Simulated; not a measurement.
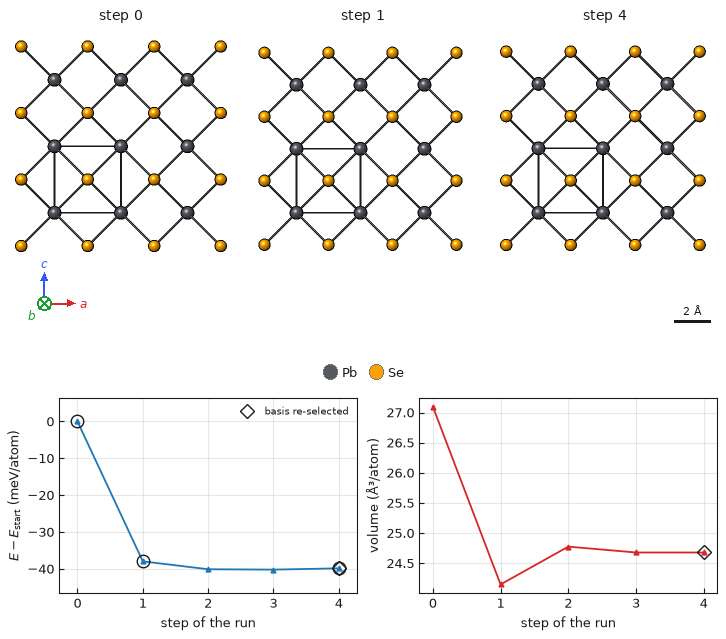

Frames of a relaxation of a crystal of PbSe (set up in Pm-3m), marked on the history of the run. Style: ball-and-stick. Shown: the cell of the calculation, repeated 2 × 1 × 2 with one cell outlined, along the b axis.

The run lets cell and atoms move.

Computed with an electronic-structure code, Kohn-Sham DFT of a periodic cell, LDA, built-in PAW.

The input:
```yaml
crystal:
  lattice:
    - [3.784322, 0.0, 0.0]
    - [0.0, 3.784322, 0.0]
    - [0.0, 0.0, 3.784322]
  atoms:
    - { symbol: Pb, position: [0.0, 0.0, 0.0] }
    - { symbol: Se, position: [0.5, 0.5, 0.5] }
hamiltonian:
  xc: lda
  pseudopotentials: { kind: paw }
kpoints:
  mp_grid: { grid: [7, 7, 7] }
scf:
  occupations: { method: fermi_dirac, width: 0.05 }
output:
  forces: true
  stress: true
  eigenvalues: true
relax:
  f_tol: 0.01
  max_steps: 40
  cell: { stress_tol: 0.05 }
```

Launched with:
```bash
dft run input.yaml --threads 2 --pin off --max-ram 5632MiB --backend cpu --events-out ev --progress --plain --runs-dir out
```

### Describe the path.

The energy falls by 39.9 meV per atom in 3 accepted moves (4 points after the start). All forces vanish by symmetry, so only the cell relaxes. The pressure goes from −4.81 to −0.02 GPa. At 1 point the geometry stayed and the basis and grid were re-selected for the new cell (energy shift of 0.4 meV per atom at most each time). The atoms keep their places relative to the cell (all moves are under 0.005 Å). The volume changes by −8.9 %, with a = b = c 3.784 → 3.668 Å (−3.1 %). Among the contacts that change: Pb–Se 3.277 → 3.177 Å. The space group stays Pm-3m (No. 221). Energy changes below include the shifts from bases selected anew. From step 0 to 1: volume −10.9 %, energy −38.0 meV per atom. From step 1 to 4: volume +2.2 %, energy −1.9 meV per atom.

| step | E − E(0), meV/atom | pressure, GPa | volume, Å³/atom | note |
| --- | --- | --- | --- | --- |
| 0 | 0.00 | -4.81 | 27.098 |  |
| 1 | -37.96 | 1.46 | 24.149 |  |
| 2 | -40.10 | -0.26 | 24.776 |  |
| 3 | -40.20 | -0.01 | 24.679 |  |
| 4 | -39.85 | -0.02 | 24.679 | same geometry, new basis |

Timing: the LDA cell relaxation behind this (2 atoms in its input) took 4.8 s of wall time on 2 threads of Arm Neoverse V1, with a peak memory of 0.32 GiB. The host was shared, and the program was a development build.
